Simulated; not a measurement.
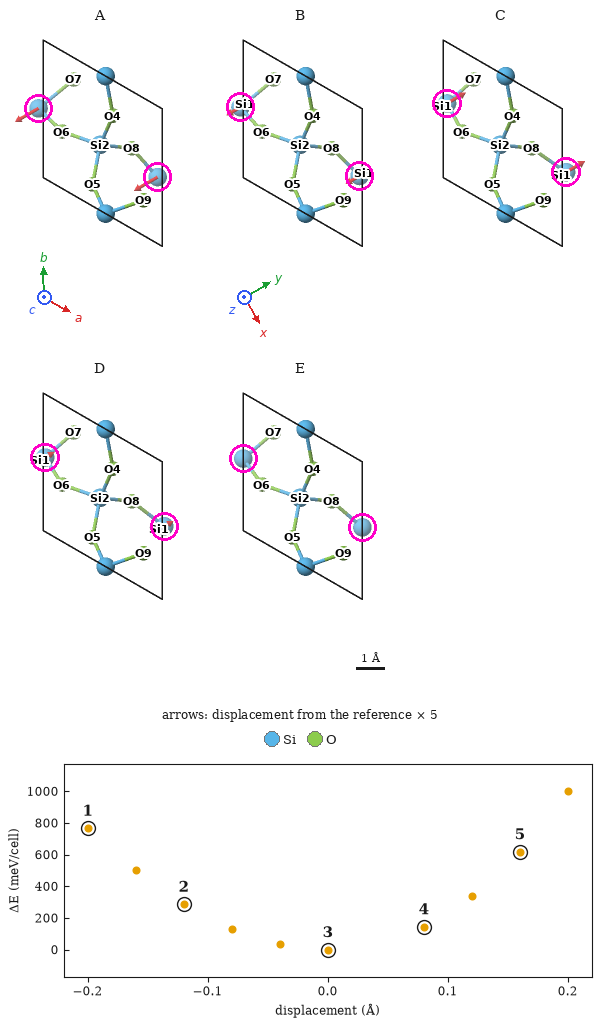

Energy scan for crystalline SiO2 (P3_121), in which a Si atom (one in each cell of 9 atoms) is moved along Cartesian [0 1 0], all else fixed. The frames are shuffled; the numbered points of the plot belong to them. A ball-and-stick model of the cell of the calculation, reduced to other axes, seen along the c axis. The ringed atoms are those of the scanned coordinate. Red arrows: displacements from the reference. Lengths and directions refer to the drawn axes.

Level of theory: DFT PBE, scalar-relativistic, plane waves, PAW. Settings: plane-wave cutoff 420 eV; k-point mesh 6 × 6 × 4; occupations gaussian; smearing width 0.05 eV; no spin polarisation. Energies (free energies at the smearing named) are counted from the relaxed crystal.

Which frame belongs to which numbered point?

Answer. Point 1 is frame A (the displacement −0.20 Å, 767 meV/cell); 2 is frame B (the displacement −0.12 Å, 287 meV/cell); 3 is frame E (the displacement 0.00 Å, 0 meV/cell); 4 is frame D (the displacement 0.08 Å, 145 meV/cell); 5 is frame C (the displacement 0.16 Å, 618 meV/cell). The lowest computed point lies at the displacement 0.00 Å (0 meV/cell). The end points stand at 767 meV/cell (−0.20 Å) and 1001 meV/cell (0.20 Å). The curvature at zero is about 43 eV/Å². The well is lopsided: at ±0.20 Å the energy is 1.3 times higher on the positive side. At the highest point the shortest interatomic distance is 1.45 Å, against 1.62 Å in the reference. The distortion takes the space group from P3_121 to P1.

Cost: 10 of the runs behind this (PBE single point; inputs of 9 atoms) needed 7.1 to 20 s of wall time each (median 12 s), on 2 threads of Arm Neoverse V2. Launch command: `dft run input.yaml --threads 2 --pin off --max-ram 5120MiB --backend cpu --events-out ev --progress --plain --runs-dir out`. The hosts were shared, and the program was a development build.
